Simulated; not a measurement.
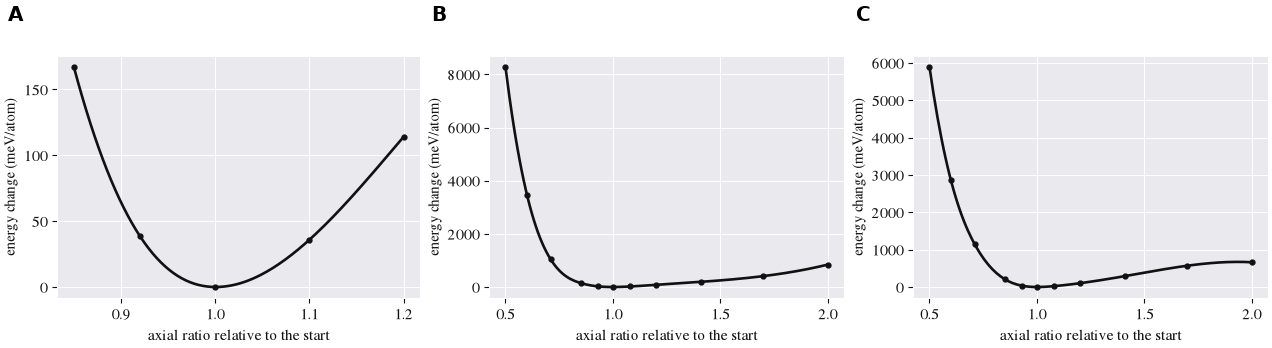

Each panel shows the energy change against relative axial ratio for one of these solids: Cu, Cmcm (No. 63), 12.0 Å³/atom, path axial; HfO₂, Fm-3m (No. 225), 11.2 Å³/atom, path trigonal; TiAl, Pm-3m (No. 221), 16.1 Å³/atom, path trigonal.

How it was computed, with an electronic-structure code: deformation of a crystal at fixed volume, lengths along the axis scaled against those across it, fractional coordinates fixed, by plane-wave density functional theory with PAW datasets, free energies less that of the undisturbed cell, pressure positive in compression; scalar-relativistic. Level: r2SCAN, no spin polarisation.

> Match the panels to the solids.

A is Cu (energy change from 0 meV/atom to 167 meV/atom); B is HfO₂ (energy change from 0 meV/atom to 8284 meV/atom); C is TiAl (energy change from 0 meV/atom to 5895 meV/atom).

For Cu, limits of the calculation: reference crystal is not relaxed; the atomic fractions, and in a volume scan the shape, are frozen while scaling, which makes layered, chain and framework solids too stiff.

For HfO₂, limits of the calculation: atoms far too close at some points of the scan; gap closes along the scan on a mesh chosen for the insulator; reference crystal is not relaxed.

For TiAl, limits of the calculation: atoms far too close at some points of the scan; reference crystal is not relaxed.

Cost: 25 of the runs behind this (r2SCAN single point; inputs of 2 to 3 atoms) took 4.6 s to 4.7 min of wall time each (median 35 s), on one thread of Arm Neoverse V1 or Intel Xeon at 2.5 GHz (Skylake/Cascade Lake). Launch command: `dft run input.yaml --threads 1 --pin off --max-ram 2560MiB --backend cpu --events-out ev --progress --plain --runs-dir out`. The hosts were shared, and the program was a development build.
